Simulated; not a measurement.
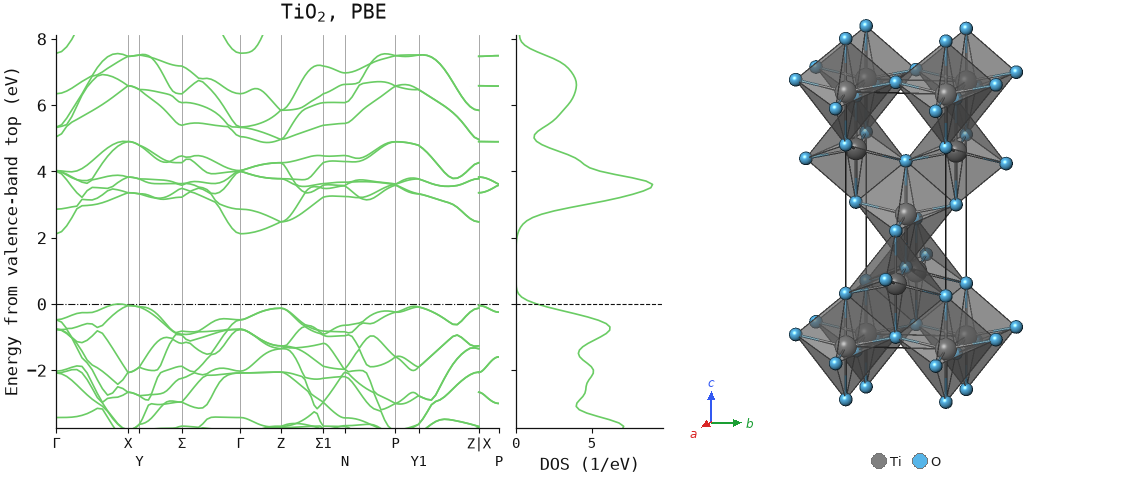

Write a caption that states what the plot shows.

Band structure and density of states of anatase TiO₂, space group I4_1/amd (No. 141), 6 atoms in the primitive cell (a = 3.784 Å, c = 9.515 Å (tetragonal axes)), beside the structure. Computed with an electronic-structure code: PBE, built-in PAW, no spin polarisation, no spin-orbit coupling, 10×10×10 k mesh, 420 eV cutoff, Fermi-Dirac smearing of 0.05 eV. Energies are counted from the top of the valence band. The DOS curve is built from the levels of the k mesh with Gaussians 0.55 eV wide, which also blur the band edges; ripples of that width can come from the mesh.

A semiconductor. The gap along this path is 2.12 eV and indirect, from the valence-band top between Γ and X to the conduction-band bottom at Γ; the smallest direct gap is 2.46 eV, between Γ and Z. At X the top valence band lies only 0.05 eV lower. The top valence band spans 0.9 eV and the lowest conduction band 1.5 eV. The direct gaps are 4.04 eV at Σ1, 4.04 eV at Σ and 3.40 eV at X.

LDA, GGA and most meta-GGA functionals understate gaps. The cell is at 5 GPa in this functional. In reduced coordinates of the cell that was run, X is (−0.5, 0.5, 0), Y is (−0.5, 0.5, −0.079), Σ is (−0.29, 0.29, −0.29), Z is (0.5, 0.5, −0.5), Σ1 is (0.29, 0.71, −0.71), N is (0, 0.5, −0.5), P is (−0.25, 0.75, −0.25) and Y1 is (0.079, 0.921, −0.5).

Time and hardware: the PBE band structure behind this (6 atoms in its input) took 10 s on 2 threads of Arm Neoverse V2, with a peak memory of 0.47 GiB. Command: `dft run input.yaml --threads 2 --pin off --max-ram 5120MiB --backend cpu --events-out ev --progress --plain --runs-dir out`. The host was shared, and the program was a development build.
